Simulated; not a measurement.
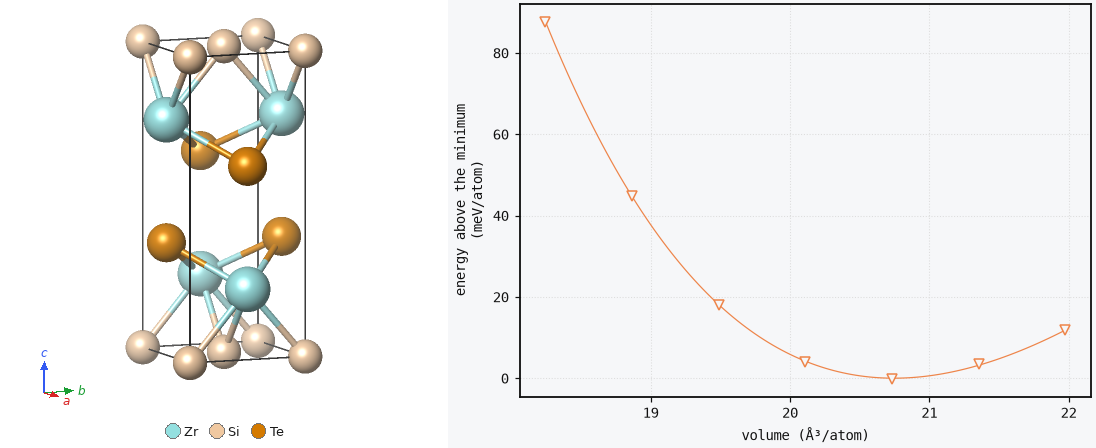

The figure shows the energy above the minimum against volume for ZrSiTe, space group P4/nmm (No. 129). The conventional cell is drawn beside the plot.

The given structure:
```
CELL_PARAMETERS angstrom
3.68871 0.00000 0.00000
0.00000 3.68871 0.00000
0.00000 0.00000 9.14229
ATOMIC_POSITIONS crystal
Zr 0.00000 0.50000 0.23018
Zr 0.50000 0.00000 0.76982
Si 0.00000 0.00000 0.00000
Si 0.50000 0.50000 0.00000
Te 0.00000 0.50000 0.63257
Te 0.50000 0.00000 0.36743
```

Calculation: third-order Birch-Murnaghan fit to density functional energies at scaled volumes of the given relaxed cell, shape and atoms relaxed at each volume; energies count from the fitted minimum; plane waves with PAW datasets, Γ-centred k mesh. Level: PBE with D3(BJ), no spin polarisation.

```
       setting     value
   wave cutoff    420 eV
        k mesh   10×10×4
   occupations  Gaussian
smearing width    0.1 eV
```

From this curve and the settings, what does the calculation give for the pressure at the same points?

The pressure falls from 13.63 GPa at volume 18.245 Å³/atom to −2.47 GPa at 21.977 Å³/atom, and changes sign near 20.74 Å³/atom.

| volume (Å³/atom) | pressure (GPa) |
| --- | --- |
| 18.245 | 13.63 |
| 18.867 | 8.70 |
| 19.489 | 5.12 |
| 20.111 | 2.11 |
| 20.733 | 0.01 |
| 21.355 | −1.62 |
| 21.977 | −2.47 |

Caveats: pressure derivative unusual.

Wall-clock times with 6 atoms in the input, where recorded: PBE+D3(BJ) cell relaxation, 44 s; PBE+D3(BJ) fixed-volume relaxation (6 runs), 99 s to 2.7 min each. They ran on one thread of Intel Xeon Platinum 8259CL (Skylake/Cascade Lake). Each time covers all that its run computed. The hosts were shared, and the program was a development build.
